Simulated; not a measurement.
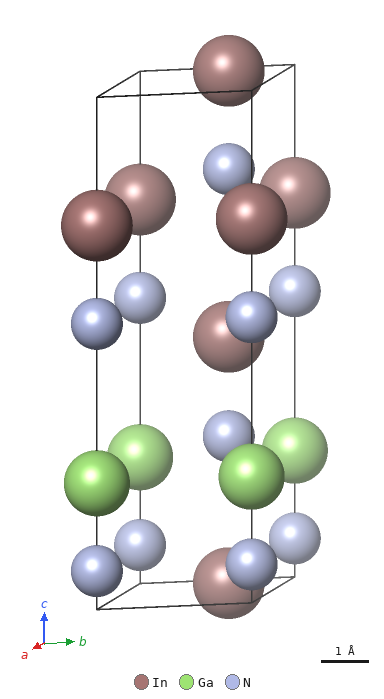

A spheres-only rendering, viewed slightly off an axis. The edges of the simulation cell are marked.

This input was run:
```yaml
crystal:
  lattice:
    - [3.455102624, 0.0, 0.0]
    - [-1.727551312, 2.9922066451, 0.0]
    - [0.0, 0.0, 11.2485965822]
  atoms:
    - { symbol: In, position: [0.0, 0.0, 0.7495491707] }
    - { symbol: In, position: [0.3333333333, 0.6666666667, 0.0090330953] }
    - { symbol: In, position: [0.3333333333, 0.6666666667, 0.4898714205] }
    - { symbol: Ga, position: [0.0, 0.0, 0.2465144191] }
    - { symbol: "N", position: [0.0, 0.0, 0.0751713377] }
    - { symbol: "N", position: [0.0, 0.0, 0.5576827466] }
    - { symbol: "N", position: [0.3333333333, 0.6666666667, 0.2958305147] }
    - { symbol: "N", position: [0.3333333333, 0.6666666667, 0.8171452953] }
basis:
  ecutwfc: 500
kpoints:
  mp_grid: { grid: [12, 12, 4] }
  band_path:
    path:
      - [[0.0, 0.0, 0.0], [0.5, 0.0, 0.0], [0.33333333, 0.33333333, 0.0], [0.0, 0.0, 0.0], [0.0, 0.0, 0.5], [0.5, 0.0, 0.5], [0.33333333, 0.33333333, 0.5], [0.0, 0.0, 0.5]]
      - [[0.5, 0.0, 0.5], [0.5, 0.0, 0.0]]
      - [[0.33333333, 0.33333333, 0.5], [0.33333333, 0.33333333, 0.0]]
    npoints: 14
hamiltonian:
  xc: r2scan
scf:
  occupations: { method: gaussian, width: 0.01 }
  n_extra_bands: 20
output:
  forces: true
  stress: true
  eigenvalues: true
  populations: true
  dos: { projected: true, de: 0.02, nscf_kmesh: { grid: [18, 18, 6] } }
  bader: true
  write_density: true
  write_potential: true
  elf: true
  volumetric_format: npy
```
Run as:
```sh
dft run input.yaml --threads 2 --pin off --max-ram 5120MiB --backend cpu --events-out ev --progress --plain --runs-dir out
```

Calculation details: DFT r2SCAN, scalar-relativistic, plane waves, PAW; a 500 eV plane-wave basis, k-grid 12×12×4, Gaussian smearing of 0.01 eV, no spin polarisation.

What are the atomic charges by Bader's partition?

Answer. In +1.54 to +1.58 e; Ga +1.60 e; N -1.57 e.

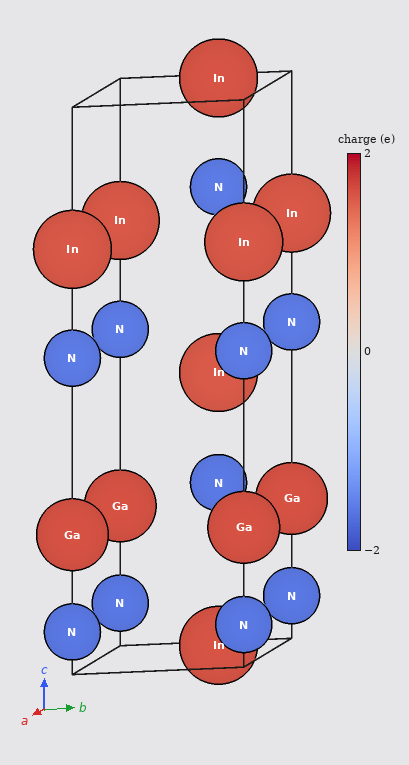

The atoms coloured by those charges.

Origin of the cell: a structure listed in the Materials Project. Earlier steps of the study may have refined or changed the cell and positions. The program was used for an electronic-structure calculation on it.

The r2SCAN single point behind this (8 atoms in its input) took 3.4 min on 2 threads of Arm Neoverse V2, with a peak memory of 1.3 GiB. The host was shared, so the time is rough. The program was a development build.
